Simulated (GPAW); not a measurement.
System: SiC, space group P6_3mc (No. 186), 8 atoms in the cell.

```
Si C
1.0
     3.07569    0.00000    0.00000
    -1.53785    2.66363    0.00000
     0.00000    0.00000   10.07065
Si C
4 4
Direct
  0.00000 0.00000 0.18789
  0.00000 0.00000 0.68789
  0.33333 0.66667 0.43784
  0.66667 0.33333 0.93784
  0.00000 0.00000 0.00046
  0.00000 0.00000 0.50046
  0.33333 0.66667 0.24980
  0.66667 0.33333 0.74980
```

Method: PBE, GPAW PAW data sets (gpaw-data 1.2.1), no spin polarisation, no spin-orbit coupling, 6×6×2 k mesh, Fermi-Dirac smearing of 0.05 eV (GPAW 26.7.0).

What will the band structure look like? The path is Γ–M–K–Γ–A–L–H–A|L–M|K–H.

The material is gapped. The gap along this path is 2.24 eV and indirect, from the valence-band top at Γ to the conduction-band bottom at M; the smallest direct gap is 3.36 eV, at M. Two bands meet at the valence-band top at Γ: it is doubly degenerate (spin aside). The next level lies only 0.01 eV lower. The top valence band spans 2.4 eV and the lowest conduction band 3.5 eV. The direct gaps are 5.63 eV at K, 5.56 eV at A and 3.36 eV at M.

The k mesh is coarse. LDA, GGA and most meta-GGA functionals understate gaps. The cell is a database's computed one.

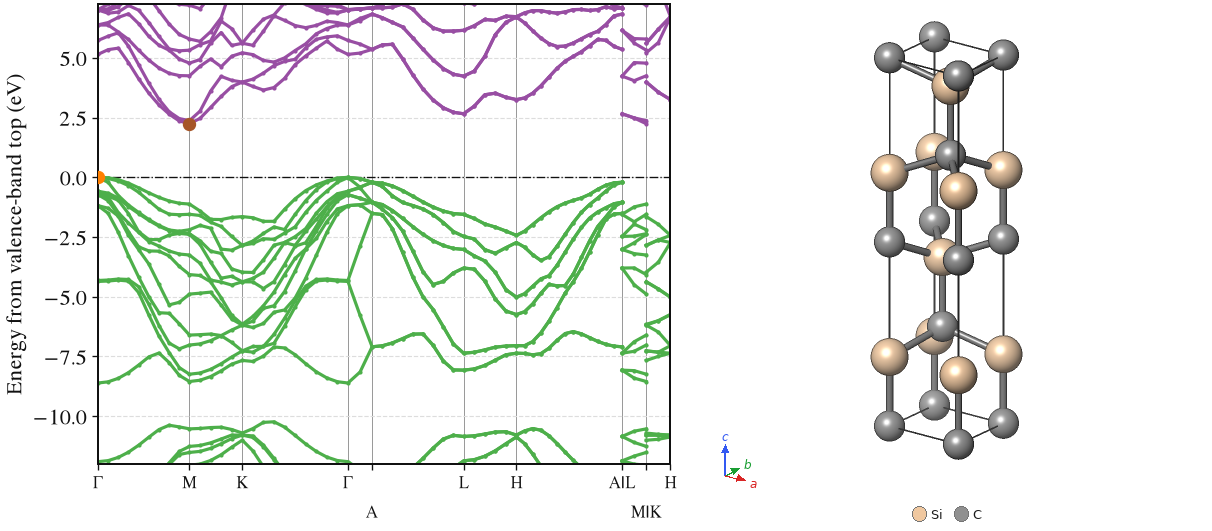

Band structure, beside the structure. Energies are counted from the top of the valence band.

Time and hardware: the PBE band structure behind this (8 atoms in its input) took 4.6 min (wall time) on one thread of Intel Xeon Platinum 8375C (Ice Lake). The host was shared with other jobs, which can slow a run.
